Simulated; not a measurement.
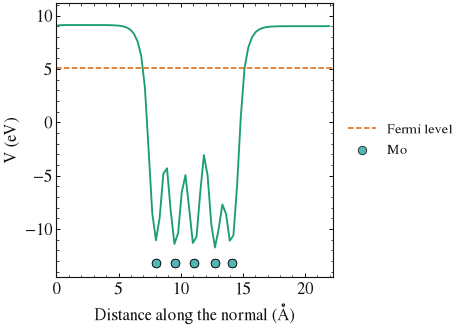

Plane-averaged electrostatic potential energy of an electron across the slab; circles at the bottom mark the heights of the atoms (positions after relaxation). System: a (100) slab cut from Mo (Im-3m), 20 atoms in the cell. Level of theory: DFT PBE+D3(BJ), scalar-relativistic, plane waves, PAW, no spin polarisation, 3×3×1 k mesh, 420 eV cutoff.

The work function is 3.93 eV at the right face and 4.03 eV at the left. The vacuum levels differ by 0.11 eV, so the slab carries a dipole along its normal. Atoms held fixed in the relaxation can make the faces differ, or add to their difference. The outermost atoms are 6.1 Å apart, which leaves 16.1 Å of vacuum in a cell 22.3 Å high.

A run of the PBE+D3(BJ) relaxation behind this (20 atoms in its input) took 74 s on 4 threads of Arm Neoverse V2, with a peak memory of 2 GiB. The host was shared, so the time is rough. The program was a development build.
